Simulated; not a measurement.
**Geometry relaxation of BaGaGeH (part 2 of 2)**

The same run, continued: BaGaGeH (P3m1, 4 atoms in the cell); DFT, PBE, plane waves, PAW, no spin polarisation; cutoff 420 eV, 5×5×4 k-mesh, Gaussian smearing of 0.0495 eV. The structure derives from an entry of the Crystallography Open Database. Some settings of this run were made unusual or wrong on purpose.

Geometry of the input (Å; fractional positions):
```
2.1610  3.7429  0.0000
-2.1610  3.7429  0.0000
0.0000  0.0000  5.1746
Ge 0.3333  0.3334  0.4437
Ba 0.0000  0.0000  0.0000
Ga 0.6667  0.6666  0.5432
H  0.6667  0.6666  0.8730
```

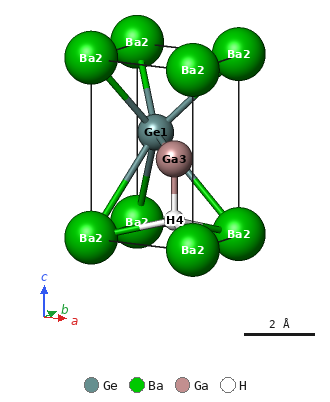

Figure 1. The geometry at step 3 of the log (ball-and-stick view of the reduced cell, seen slightly off an axis; atoms are numbered from 1 in the order of the input).

What the program printed, continued:
```
relax step   6: F+E_penalty+E_count = -14045.42887627 eV  Δ(F+E_penalty+E_count) = -7.337e-4 eV  max|allowed force component| = 6.214e-3 eV/Å  Δτ_max = 0.0127 Å  P = -0.058 GPa  Ω = 86.688 Å³  energy of the carried Pulay correction = -7.641e-4 eV  (16 SCF iters, accepted)
Crystal: 4 atoms, lattice volume = 86.532 Å³
preconditioner: auto → Resta (q_TF=auto, 2.379 Å⁻¹)  ε∞=3.1  [insulator: Δε(μ)=0.115 eV  Ē_g=16.723 eV  σ=0.050 eV  W_gap=0.89  n_scr=20 (ndim 8)  ℏωp=24.0 eV  f_vac=0.000  D(μ)=0.19/eV (n_scr^D=0)  ε∞_Penn≈3.1]
SCF 7 converged in 19 iterations: F = -14045.428944 eV  dr2 = 2.17e-22
relax step   7: F+E_penalty+E_count = -14045.42894353 eV  Δ(F+E_penalty+E_count) = -6.726e-5 eV  max|allowed force component| = 5.297e-3 eV/Å  Δτ_max = 0.0039 Å  P = +0.025 GPa  Ω = 86.532 Å³  energy of the carried Pulay correction = -7.246e-4 eV  (19 SCF iters, accepted)
Initial wavefunctions: pseudopotential atomic-orbital guess (no wavefunctions were taken with the density)
iter 1 solved again at ethr=3.67e-7 eV; its pass at ethr=3.10e-3 eV (dr2=1.39e-4 eV) is discarded
SCF iter   1: F=—  HF=-14045.426010 eV  |F-HF|=—  |Δ(HF+E_count)|=         —  Δρ=5.96e-4  dr2=7.67e-6  ethr=3.67e-7  ⟨swp⟩=2.9  Hψ=2941  notcnv=0
preconditioner: auto → Resta (q_TF=auto, 2.379 Å⁻¹)  ε∞=3.1  [insulator: Δε(μ)=0.117 eV  Ē_g=16.728 eV  σ=0.050 eV  W_gap=0.90  n_scr=20 (ndim 8)  ℏωp=24.0 eV  f_vac=0.000  D(μ)=0.18/eV (n_scr^D=0)  ε∞_Penn≈3.1]
SCF iter   2: F=—  HF=-14045.428792 eV  |F-HF|=—  |Δ(HF+E_count)|=   2.78e-3  Δρ=3.01e-4  dr2=1.84e-6  ethr=2.02e-8  ⟨swp⟩=2.2  Hψ=549  notcnv=0
SCF iter   3: F=—  HF=-14045.429708 eV  |F-HF|=—  |Δ(HF+E_count)|=   9.15e-4  Δρ=3.97e-5  dr2=7.62e-8  ethr=4.85e-9  ⟨swp⟩=2.4  Hψ=561  notcnv=0
SCF iter   4: F=—  HF=-14045.429723 eV  |F-HF|=—  |Δ(HF+E_count)|=   1.56e-5  Δρ=5.86e-6  dr2=1.48e-8  ethr=2.00e-10  ⟨swp⟩=2.0  Hψ=612  notcnv=0
SCF iter   5: F=—  HF=-14045.429723 eV  |F-HF|=—  |Δ(HF+E_count)|=   9.81e-8  Δρ=1.71e-6  dr2=2.28e-9  ethr=3.89e-11  ⟨swp⟩=2.0  Hψ=599  notcnv=0
SCF iter   6: F=—  HF=-14045.429723 eV  |F-HF|=—  |Δ(HF+E_count)|=   1.01e-8  Δρ=4.87e-7  dr2=3.15e-10  ethr=5.99e-12  ⟨swp⟩=2.0  Hψ=608  notcnv=0
SCF iter   7: F=—  HF=-14045.429723 eV  |F-HF|=—  |Δ(HF+E_count)|=  4.67e-10  Δρ=1.67e-7  dr2=2.70e-11  ethr=8.29e-13 (applied; sched 1.00e-12)  ⟨swp⟩=2.0  Hψ=697  notcnv=0
SCF iter   8: F=—  HF=-14045.429723 eV  |F-HF|=—  |Δ(HF+E_count)|=  3.64e-12  Δρ=6.69e-8  dr2=5.86e-12  ethr=7.11e-14 (applied; sched 1.00e-12)  ⟨swp⟩=2.1  Hψ=695  notcnv=0
SCF iter   9: F=—  HF=-14045.429723 eV  |F-HF|=—  |Δ(HF+E_count)|=    0.00e0  Δρ=1.11e-8  dr2=1.57e-13  ethr=1.54e-14 (applied; sched 1.00e-12)  ⟨swp⟩=2.0  Hψ=518  notcnv=0
SCF iter  10: F=—  HF=-14045.429723 eV  |F-HF|=—  |Δ(HF+E_count)|=  5.46e-12  Δρ=2.19e-9  dr2=4.36e-15  ethr=4.14e-16 (applied; sched 1.00e-12)  ⟨swp⟩=2.0  Hψ=522  notcnv=0
SCF iter  11: F=—  HF=-14045.429723 eV  |F-HF|=—  |Δ(HF+E_count)|=  3.64e-12  Δρ=4.47e-10  dr2=1.94e-16  ethr=1.15e-17 (applied; sched 1.00e-12)  ⟨swp⟩=2.2  Hψ=632  notcnv=0
SCF iter  12: F=—  HF=-14045.429723 eV  |F-HF|=—  |Δ(HF+E_count)|=  1.82e-12  Δρ=1.15e-10  dr2=1.52e-17  ethr=9.19e-19 (applied; sched 1.00e-12)  ⟨swp⟩=2.5  Hψ=645  notcnv=0
SCF iter  13: F=—  HF=-14045.429723 eV  |F-HF|=—  |Δ(HF+E_count)|=  3.64e-12  Δρ=2.00e-11  dr2=3.41e-19  ethr=9.19e-19 (applied; sched 1.00e-12)  ⟨swp⟩=1.0  Hψ=391  notcnv=0
SCF iter  14: F=—  HF=-14045.429723 eV  |F-HF|=—  |Δ(HF+E_count)|=    0.00e0  Δρ=5.31e-12  dr2=2.77e-20  ethr=9.19e-19 (applied; sched 1.00e-12)  ⟨swp⟩=1.0  Hψ=391  notcnv=0
SCF iter  15: F=-14045.429723 eV  HF=-14045.429723 eV  |F-HF|=1.82e-12  |Δ(HF+E_count)|=  1.82e-12  Δρ=2.28e-12  dr2=2.59e-21  ethr=1.00e-12  ⟨swp⟩=1.0  Hψ=459  notcnv=0
SCF 8 converged in 15 iterations: F = -14045.429723 eV  dr2 = 2.59e-21
relax step   8: F+E_penalty+E_count = -14045.42972346 eV  Δ(F+E_penalty+E_count) = -7.799e-4 eV  max|allowed force component| = 5.358e-3 eV/Å  Δτ_max = 0.0000 Å  P = +0.028 GPa  Ω = 86.532 Å³  stress off target by 3.56e-2 GPa  SCF on the basis re-selected at this cell (its energy is not comparable with the rows above)  (15 SCF iters)
```

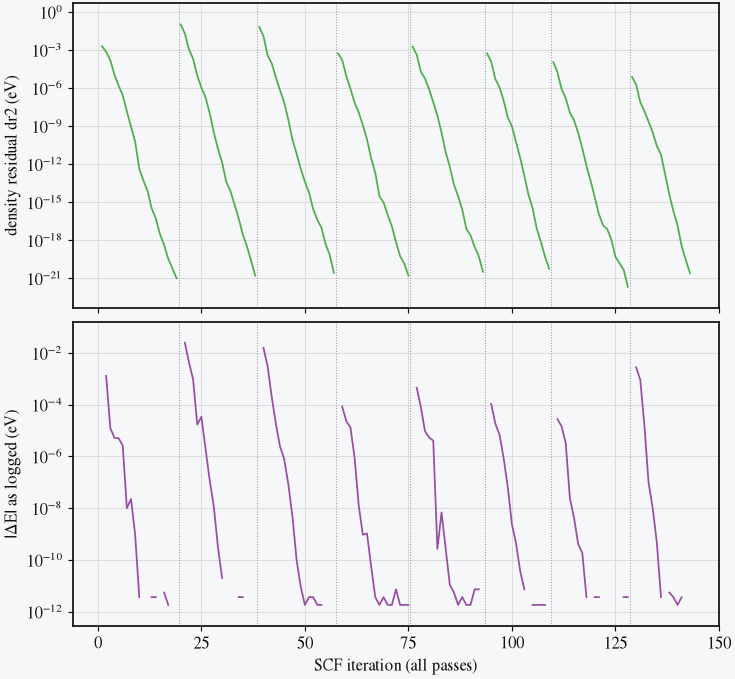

Figure 2. Convergence of the self-consistent field: density residual dr2 and size of the energy change against the SCF iteration. The dotted lines part the SCF passes of the relaxation: geometry steps, rejected trials and re-solves on a re-selected basis. The 8 passes take 15 to 19 iterations each, 143 in all.

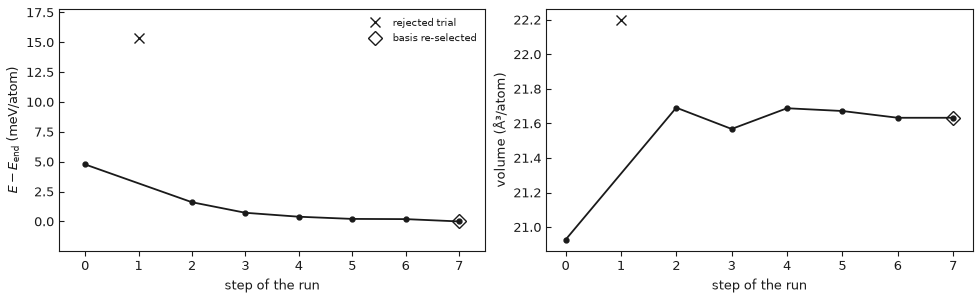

Figure 3. Progress of the relaxation, step by step (the first geometry is step 0 here and step 1 in the log).

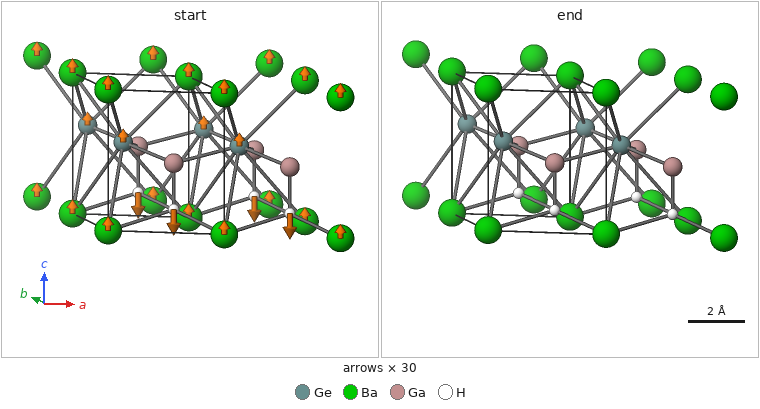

Figure 4. Before (left) and after (right) the relaxation, at one scale (ball-and-stick view of the reduced cell, repeated 2 × 2 × 1, seen slightly off an axis). The orange arrows give the displacements (without the part carried along by the change of the cell), magnified 30 times. Over 6 geometry steps the energy falls by 4.6 meV per atom. The largest force component goes from 0.17 to 0.0054 eV/Å. The pressure goes from 1.76 to 0.03 GPa. The line search rejected the trial step at point 1 (counted from 0) and went back. The largest move relative to the cell is that of H4, 0.032 Å. Largest moves by element: H 0.032 Å, Ba 0.018 Å, Ge 0.017 Å, Ga 0.002 Å. The volume changes by +3.4 %, with a = b 4.322 → 4.388 Å (+1.5 %), c 5.175 → 5.190 Å (+0.3 %). Among the contacts that change: Ge1–Ga3 2.548 → 2.589 Å, Ga3–H4 1.707 → 1.742 Å, Ge1–Ba2 3.391 → 3.424 Å, Ba2–H4 2.580 → 2.605 Å. The space group stays P3m1 (No. 156). A last SCF at the same geometry on a re-selected plane-wave basis shifts the energy by −0.2 meV per atom. (Atoms are counted from 1 in the order of the input.)

```
basis re-selected at this cell: Δ(F+E_penalty+E_count) = -7.799e-4 eV, ΔP = +0.003 GPa vs the last step (what re-selecting the basis moved, of the pressure what is left beyond the Pulay correction that the steps carried, after the strain that the cell walked since its last selection, with what the two solves' SCF thresholds leave and, on support functions, any second-order correction that the steps lacked; it is no measure of the basis error at this ecutwfc). This SCF's stress stands 3.56e-2 GPa from its target on what of the cell is left free (relax.cell.stress_tol is 5.00e-2 GPa) and its largest allowed force component is 5.36e-3 eV/Å (relax.f_tol is 1.00e-2 eV/Å): within both
SCF converged after 15 iterations
Free energy (F): -14045.429723 eV
Harris-Foulkes:  -14045.429723 eV  (|F-HF|=1.82e-12)
Internal energy: -14045.429505 eV  (E = F + TS)
E sigma→0 (E₀):  -14045.429614 eV
Entropy (-TS):   -0.000218 eV (-0.054 meV/atom)
Fermi energy:    8.419683 eV
--- Per-component energies (eV) ---
  E_band       = -233.123450
  E_kinetic    = 409.374832
  E_local      = -5132.082045  (includes V_loc(G=0)·N_el)
  E_nonlocal   = 899.826799
  E_hartree    = 2309.462860
  E_xc         = -322.454434
  E_vxc        = -270.855022  (∫ρ·V_xc dr)
  E_paw        = -9233.654891  (= ΣΔE_a)
  E_vpaw       = -758.312807  (= ΣTr[D̂ρ^β])
  E_aug_tail   = -0.000925  (compensation charges beyond the density's cutoff)
  E_ewald      = -2975.901700
  E_smearing   = -0.000218  (= −TS)
  E_closure    = 0.000000  (closes the sum)
  Σ components = -14045.429723   (vs F -14045.429723, Δ=0.00e0)
--- Forces (eV/Å), atoms counted from 1 ---
  atom   1  Ge     0.00000000    -0.00000000     0.00535821
  atom   2  Ba     0.00000000     0.00000000     0.00204930
  atom   3  Ga    -0.00000000     0.00000000    -0.00221678
  atom   4  H      0.00000000    -0.00000000    -0.00519084
  max |Σ_I F_I| component: 1.12e-7 eV/Å
--- Stress (GPa, compression-positive) ---
        0.035591      -0.000000      -0.000000
       -0.000000       0.035591       0.000000
       -0.000000       0.000000       0.011536
  P = ⅓ Tr σ = 0.0276 GPa (0.276 kbar)
--- Band table (eV; the first three rows and the last of 17) ---
  k-point 0: bands = ["-19.0597", "-15.2521", "-15.2521", "-15.1965", "-15.1965", "-15.1833", "-6.2545", "-6.1918", "-6.1918", "-6.1600", "-6.1600", "-4.4528", "-4.0916", "-4.0916", "-1.2958", "3.9227", "7.2859", "7.9103", "7.9103", "8.8219", "11.7901", "11.7901", "12.4335"]
  k-point 1: bands = ["-19.0580", "-15.2521", "-15.2521", "-15.1966", "-15.1966", "-15.1832", "-6.2523", "-6.1915", "-6.1915", "-6.1608", "-6.1608", "-4.6102", "-4.0872", "-4.0872", "-0.9024", "3.3996", "7.6276", "8.1001", "8.1001", "8.9100", "10.7650", "10.7650", "11.4875"]
  k-point 2: bands = ["-19.0563", "-15.2521", "-15.2521", "-15.1966", "-15.1966", "-15.1832", "-6.2502", "-6.1912", "-6.1912", "-6.1616", "-6.1616", "-4.7472", "-4.0827", "-4.0827", "-0.4665", "2.8554", "8.3442", "8.3534", "8.3534", "8.4704", "10.1972", "10.1972", "11.1328"]
  k-point 16: bands = ["-19.0121", "-15.2523", "-15.2506", "-15.1973", "-15.1963", "-15.1815", "-6.2387", "-6.2053", "-6.1835", "-6.1690", "-6.1560", "-4.6181", "-4.4103", "-4.3209", "0.5121", "1.9261", "5.0307", "6.2473", "7.6909", "11.1878", "11.9101", "12.5264", "12.8660"]
--- Relaxed structure (7 steps of the walk, 6 accepted, 1 SCFs on fresh bases) ---
  F+E_penalty+E_count = -14045.42972346 eV   max|allowed force component| = 5.358e-3 eV/Å   (the final SCF, on the basis selected at the relaxed cell)
  cell:  # Å, volume = 86.5315 Å³
    - [2.1938974082473157, 3.7999417776780295, 2.906966462517282e-18]
    - [-2.1938974082473157, 3.7999417776780295, -2.9069664625172874e-18]
    - [6.96091871033084e-18, -3.3443008618657353e-33, 5.189804709849111]
  atoms:
    - { symbol: Ge, position: [0.33333333333333326, 0.33333333333333326, 0.4404591788426846] }
    - { symbol: Ba, position: [-5.119234452752043e-17, 3.731455671970597e-17, -0.0034529973331093797] }
    - { symbol: Ga, position: [0.6666666666666665, 0.6666666666666665, 0.5436624560765818] }
    - { symbol: H, position: [0.6666666666666665, 0.6666666666666665, 0.8792313624138427] }
```

Trajectory as extended XYZ (Å, eV, eV/Å), 8 frames, from step=1 to step=8:
```
4
Lattice="2.1610 3.7429 0.0000 -2.1610 3.7429 0.0000 0.0000 0.0000 5.1746" Properties=species:S:1:pos:R:3:forces:R:3 step=1 energy=-14045.41063 pressure_GPa=1.76
Ge    0.0000    2.4953    2.2960    0.0000   0.0000  -0.0430
Ba    0.0000    0.0000    0.0000    0.0000   0.0000  -0.0475
Ga    0.0000    4.9906    2.8108    0.0000   0.0000  -0.0791
H     0.0000    4.9906    4.5174    0.0000   0.0000   0.1695
4
Lattice="2.1985 3.8078 0.0000 -2.1985 3.8078 0.0000 0.0000 0.0000 5.3033" Properties=species:S:1:pos:R:3:forces:R:3 step=2 energy=-14045.36844 pressure_GPa=-0.52 accepted=F
Ge    0.0000    2.5386    2.4379    0.0000   0.0000  -0.3509
Ba    0.0000    0.0000   -0.1415    0.0000   0.0000   0.4834
Ga    0.0000    5.0771    2.9230    0.0000   0.0000  -0.3427
H     0.0000    5.0771    4.6443    0.0000   0.0000   0.2102
4
Lattice="2.1860 3.7862 0.0000 -2.1860 3.7862 0.0000 0.0000 0.0000 5.2416" Properties=species:S:1:pos:R:3:forces:R:3 step=3 energy=-14045.42329 pressure_GPa=-0.12
Ge    0.0000    2.5242    2.3309    0.0000   0.0000  -0.0618
Ba    0.0000    0.0000   -0.0314    0.0000   0.0000   0.0134
Ga    0.0000    5.0483    2.8321    0.0000   0.0000   0.1892
H     0.0000    5.0483    4.6173    0.0000   0.0000  -0.1408
4
Lattice="2.1849 3.7843 0.0000 -2.1849 3.7843 0.0000 0.0000 0.0000 5.2171" Properties=species:S:1:pos:R:3:forces:R:3 step=4 energy=-14045.42682 pressure_GPa=0.15
Ge    0.0000    2.5229    2.3197    0.0000   0.0000  -0.0613
Ba    0.0000    0.0000   -0.0271    0.0000   0.0000   0.0225
Ga    0.0000    5.0457    2.8266    0.0000   0.0000   0.0875
H     0.0000    5.0457    4.5841    0.0000   0.0000  -0.0487
4
Lattice="2.1896 3.7924 0.0000 -2.1896 3.7924 0.0000 0.0000 0.0000 5.2236" Properties=species:S:1:pos:R:3:forces:R:3 step=5 energy=-14045.42814 pressure_GPa=-0.02
Ge    0.0000    2.5283    2.2975    0.0000   0.0000   0.0123
Ba    0.0000    0.0000   -0.0205    0.0000   0.0000   0.0153
Ga    0.0000    5.0566    2.8506    0.0000   0.0000  -0.0498
H     0.0000    5.0566    4.5879    0.0000   0.0000   0.0223
4
Lattice="2.1955 3.8028 0.0000 -2.1955 3.8028 0.0000 0.0000 0.0000 5.1914" Properties=species:S:1:pos:R:3:forces:R:3 step=6 energy=-14045.42888 pressure_GPa=-0.06
Ge    0.0000    2.5352    2.2897    0.0000   0.0000  -0.0060
Ba    0.0000    0.0000   -0.0150    0.0000   0.0000  -0.0056
Ga    0.0000    5.0704    2.8202    0.0000   0.0000   0.0062
H     0.0000    5.0704    4.5605    0.0000   0.0000   0.0053
4
Lattice="2.1939 3.7999 0.0000 -2.1939 3.7999 0.0000 0.0000 0.0000 5.1898" Properties=species:S:1:pos:R:3:forces:R:3 step=7 energy=-14045.42894 pressure_GPa=0.02
Ge    0.0000    2.5333    2.2859    0.0000   0.0000   0.0053
Ba    0.0000    0.0000   -0.0179    0.0000   0.0000   0.0021
Ga    0.0000    5.0666    2.8215    0.0000   0.0000  -0.0023
H     0.0000    5.0666    4.5630    0.0000   0.0000  -0.0051
4
Lattice="2.1939 3.7999 0.0000 -2.1939 3.7999 0.0000 0.0000 0.0000 5.1898" Properties=species:S:1:pos:R:3:forces:R:3 step=8 energy=-14045.42972 pressure_GPa=0.03
Ge    0.0000    2.5333    2.2859    0.0000   0.0000   0.0054
Ba    0.0000    0.0000   -0.0179    0.0000   0.0000   0.0020
Ga    0.0000    5.0666    2.8215    0.0000   0.0000  -0.0022
H     0.0000    5.0666    4.5630    0.0000   0.0000  -0.0052
```

What the run reported:

- outcome: converged
- space group (tolerance 0.01 Å): P3m1 (156)
- electrons treated: 38
- free energy: −14045.4297 eV
- Fermi energy: 8.420 eV
- pressure: 0.03 GPa
- final volume: 86.53 Å³
- largest force (length of the vector) at the end: 0.005 eV/Å
- final cell: a = 4.388 Å, b = 4.388 Å, c = 5.190 Å, α = 90.00°, β = 90.00°, γ = 60.00°
- wall time: 52 s
- peak memory: 0.42 GiB

The input was spoiled on purpose: an extremely tight threshold (`scf.convergence.dr2_threshold`). The threshold was met all the same, at the cost of more iterations. The program warns: the structure was made exactly symmetric.

Hardware used: one thread of Intel Xeon Platinum 8488C (Sapphire Rapids). The host was shared with other jobs. The program was a development build.
